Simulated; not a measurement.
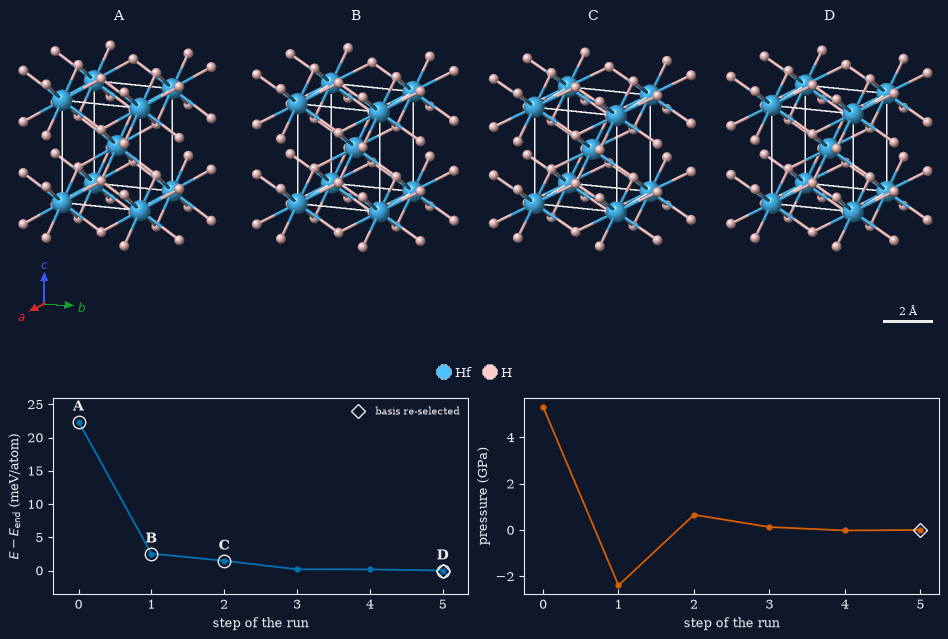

Frames of a relaxation of crystalline HfH2 (set up in I4/mmm), marked on the history of the run. The picture is a ball-and-stick view of the conventional cell (2 times the calculation's cell), seen slightly off an axis. Lengths and directions refer to the drawn axes.

The run lets cell and atoms move.

Level of theory: Kohn-Sham DFT of a periodic cell, r2SCAN, DFT+U, built-in PAW.

Input file:
```yaml
crystal:
  lattice:
    - [-1.739, 1.739, 2.1805]
    - [1.739, -1.739, 2.1805]
    - [1.739, 1.739, -2.1805]
  atoms:
    - { symbol: Hf, position: [0.0, 0.0, 0.0] }
    - { symbol: H, position: [0.25, 0.75, 0.5] }
    - { symbol: H, position: [0.75, 0.25, 0.5] }
hamiltonian:
  xc: r2scan
  pseudopotentials: { kind: paw }
  hubbard: { sites: [{ species: Hf, l: d, u_eff: 5.0 }] }
kpoints:
  mp_grid: { grid: [11, 11, 11] }
scf:
  occupations: { method: fermi_dirac, width: 0.05 }
output:
  forces: true
  stress: true
  eigenvalues: true
  write_density: true
  write_potential: true
  elf: true
  volumetric_format: npy
relax:
  f_tol: 0.01
  max_steps: 40
  cell: { stress_tol: 0.05 }
```

Command:
```bash
dft run input.yaml --threads 2 --pin off --max-ram 5632MiB --backend cpu --events-out ev --progress --plain --runs-dir out
```

### Describe the path.

Over 4 accepted moves (5 points after the start) the energy falls by 22.4 meV per atom. All forces vanish by symmetry, so only the cell relaxes. The pressure goes from 5.32 to 0.00 GPa. At 1 point the geometry stayed and the basis and grid were re-selected for the new cell (energy shift of 0.2 meV per atom at most each time). No atom moves by more than 0.005 Å relative to the cell. The volume changes by +4.7 %, with a = b 3.478 → 3.636 Å (+4.5 %), c 4.361 → 4.176 Å (−4.2 %). Some distances before and after: Hf–Hf 3.478 → 3.636 Å, H–Hf 2.053 → 2.096 Å, Hf–Hf 3.287 → 3.312 Å. Bond angles that change, for instance: Hf–H–Hf 115.8° → 120.3°, Hf–H–Hf 106.4° → 104.4°. The space group stays I4/mmm (No. 139). Energy changes below include the shifts from bases selected anew. From step 0 to 1: volume +7.4 %, energy −19.9 meV per atom. From step 1 to 2: volume −3.4 %, energy −1.1 meV per atom. From step 2 to 5: volume +0.8 %, energy −1.5 meV per atom.

Time and hardware: the r2SCAN+U cell relaxation behind this (3 atoms in its input) took 23 s on 2 threads of Intel Xeon Platinum 8488C (Sapphire Rapids), with a peak memory of 0.55 GiB. The host was shared, and the program was a development build.
